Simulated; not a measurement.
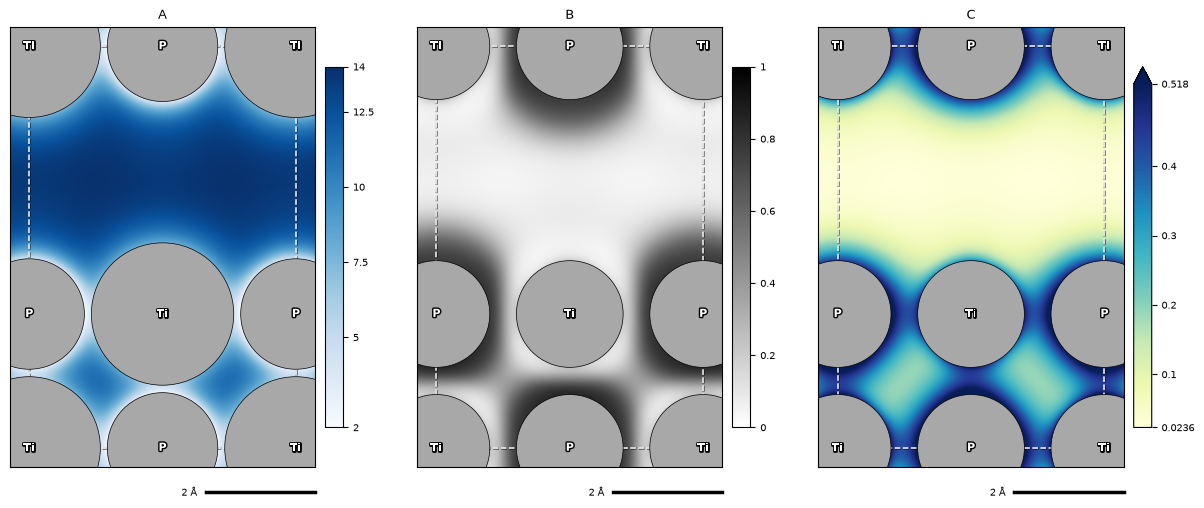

TiP: 3 fields on the (110) plane of the conventional cell, with unlabelled colour scales. Grey discs cover the atomic cores.

Space group P6₃/mmc; a structure from a database of computed crystals, not necessarily the ambient phase; computed pressure about −4 GPa in this cell.

All numbers below come from Kohn-Sham DFT of a periodic cell, PBEsol, built-in PAW.

```yaml
crystal:
  lattice:
    - [4.23391, 0.00000, 0.00000]
    - [-2.11696, 3.66667, 0.00000]
    - [0.00000, 0.00000, 4.87092]
  atoms:
    - { symbol: Ti, position: [0.33333, 0.66667, 0.25000] }
    - { symbol: Ti, position: [0.66667, 0.33333, 0.75000] }
    - { symbol: P, position: [0.66667, 0.33333, 0.25000] }
    - { symbol: P, position: [0.33333, 0.66667, 0.75000] }
```

The panels show electron localisation function, electrostatic potential energy of an electron and valence pseudo-density in some order. Assign them.

Panel A: electrostatic potential energy of an electron (low next to the atoms, rising into the space between them). Panel B: electron localisation function. Panel C: valence pseudo-density. From the grid: Ti–P (2.44 Å): the density is about 0.42 e/Å³ at the midpoint; the ELF peaks at about 0.80 in the valence shell of P, 0.8 Å from its nucleus, and is about 0.45 at the midpoint.

Cost: the PBEsol band structure behind this (4 atoms in its input) needed 4 s of wall time on 2 threads of Arm Neoverse V1, with a peak memory of 0.39 GiB. Command: `dft run input.yaml --threads 2 --pin off --max-ram 5632MiB --backend cpu --events-out ev --progress --plain --runs-dir out`. The host was shared with other jobs. The program was a development build.
